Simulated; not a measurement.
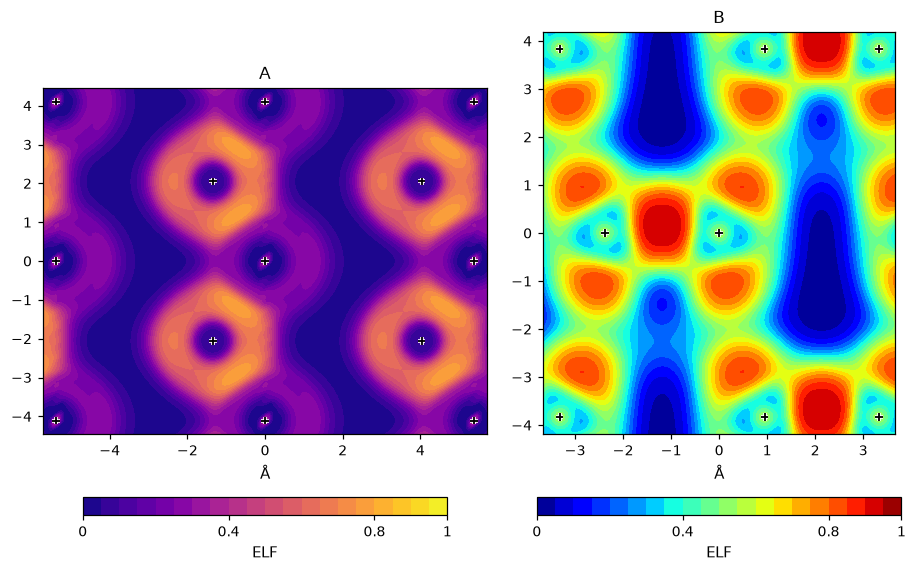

The ELF of 2 systems, each on a plane through atoms (crosses mark nuclei in the plane).

The calculation used DFT PBEsol, scalar-relativistic, plane waves, PAW.

System 1: Si, the (101) plane of the conventional cell. Space group I4/mmm; a cell that goes back to a database of computed crystals (as listed there, or changed since), not necessarily the ambient phase; PAW files of the earlier set (soft_1).

```yaml
crystal:
  lattice:
    - [6.64438, 0.00000, 0.00000]
    - [0.00000, 6.64438, 0.00000]
    - [0.00000, 0.00000, 3.83736]
  atoms:
    - { symbol: Si, position: [0.17873, 0.17873, 0.00000] }
    - { symbol: Si, position: [0.67873, 0.67873, 0.50000] }
    - { symbol: Si, position: [0.32127, 0.32127, 0.50000] }
    - { symbol: Si, position: [0.82127, 0.82127, 0.00000] }
    - { symbol: Si, position: [0.82127, 0.17873, 0.00000] }
    - { symbol: Si, position: [0.32127, 0.67873, 0.50000] }
    - { symbol: Si, position: [0.17873, 0.82127, 0.00000] }
    - { symbol: Si, position: [0.67873, 0.32127, 0.50000] }
```

System 2: GaAs, the (011) plane of the conventional cell. Space group F222; changed on purpose from its base cell (strain +e along x and -e along y -0.0500, strain +e along z and -e/2 along x and y -0.0500); PAW files of the earlier set (soft_1).

Match each panel to its system.

Panel A is system 2, GaAs: the plane holds Ga and As. Ga–As (2.45 Å): the ELF peaks at about 0.80 between the atoms, as expected for a covalent bond. Panel B is system 1, Si: the plane holds Si.

Cost: of two timed runs behind this (PBEsol single point; inputs of 2 to 4 atoms), the shorter needed 16 s of wall time and the longer 17 s, on one thread of AMD EPYC 7R43 (Zen 3) or Intel Xeon Platinum 8375C (Ice Lake). Launch command: `dft run input.yaml --threads 1 --pin off --max-ram 2048MiB --backend cpu --events-out ev --progress --plain --runs-dir out`. The hosts were shared with other jobs. The program was a development build.
